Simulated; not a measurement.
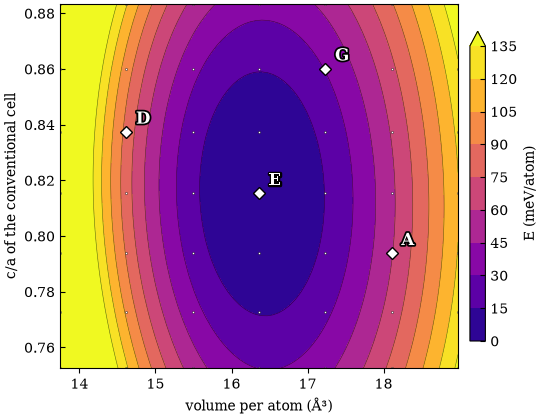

Ti₃Ga (P6_3/mmc, No. 194; 8 atoms in the cell). The energy is mapped over volume and the cell's shape. First axis: volume per atom. Second axis: c/a of the conventional cell. Nothing is relaxed (fractional coordinates fixed). The grid has 7 × 7 points. Points are written as (first, second). Energies are in meV/atom, from the lowest grid point. These are results of DFT PBE, scalar-relativistic, plane waves, PAW, not measurements. Settings: cutoff 520 eV, k-mesh 9×9×10 in the order of the run's cell vectors, gaussian smearing 0.15 eV, no spin polarisation.

The picture shows filled contours, dots at the grid points, one colour for all values above the top of the scale, lettered points. Between grid points the surface is interpolated.

Question: Is G the lowest point of the computed grid?

Answer: No. G lies 31 meV/atom above the lowest grid point, which is at (16.36 Å³, 0.815).

Question: What kind of point is each of A, D, E, G: minimum, saddle, maximum or slope?

Answer: A: on a slope; D: on a slope; E: minimum; G: on a slope. (In these two coordinates alone; a stationary point may lie a little off the grid point.)

Timing: the run behind this (8 atoms in its input) took 18 min on 4 threads of Arm Neoverse N1. Launch command: `dft run input.yaml --threads 4 --pin off --max-ram 8192MiB --backend cpu --events-out ev --progress --plain --runs-dir out`. The host was shared, so the time is rough. The program was a development build.
